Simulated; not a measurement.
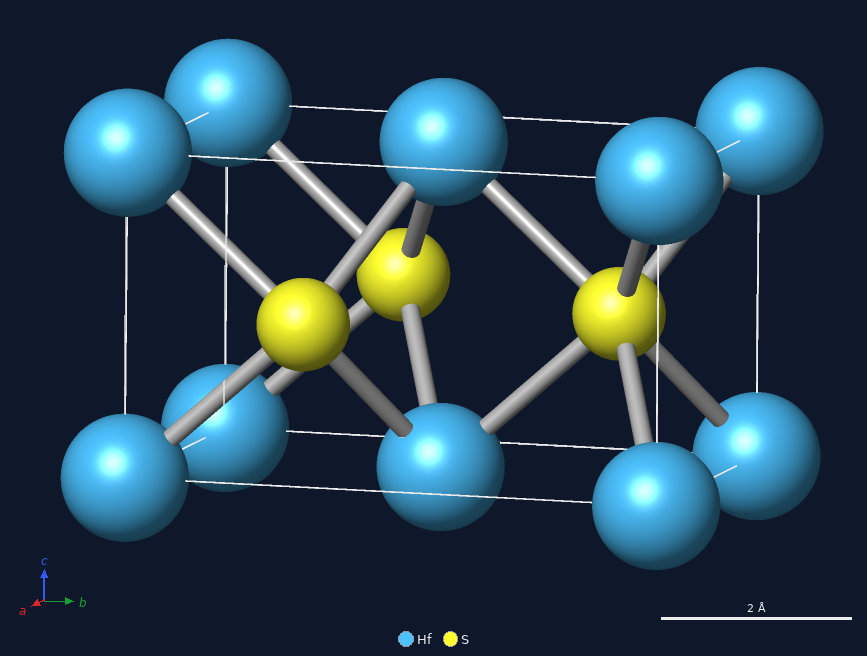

This ball-and-stick model is shown slightly off an axis. One conventional unit cell is framed, with atoms on its boundary repeated.

Cell: a = 3.398 Å, b = 5.886 Å, c = 3.453 Å, α = 90.00°, β = 91.72°, γ = 90.00°.

Question: What is the chemical formula?

Answer: HfS. The cell holds 2 Hf, 2 S, counting shared atoms by their share.

Question: Name the space group.

Answer: C2 (No. 5), with Hf on 2a and S on 2b.

Question: How is S coordinated?

Answer: Each S has six Hf in a trigonal prismatic arrangement at about 2.6 Å.

Question: What is the topology of the bonding, in broad terms?

Answer: The bonds build a three-dimensional framework.

Provenance: a structure listed in the Materials Project. The cell was then strained or its atoms displaced on purpose. The atoms were relaxed in a fixed cell with DFT PBE, scalar-relativistic, plane waves, PAW.

Timing: the PBE relaxation behind this (2 atoms in its input) took 83 s on one thread (processor not recorded). The program was a development build.
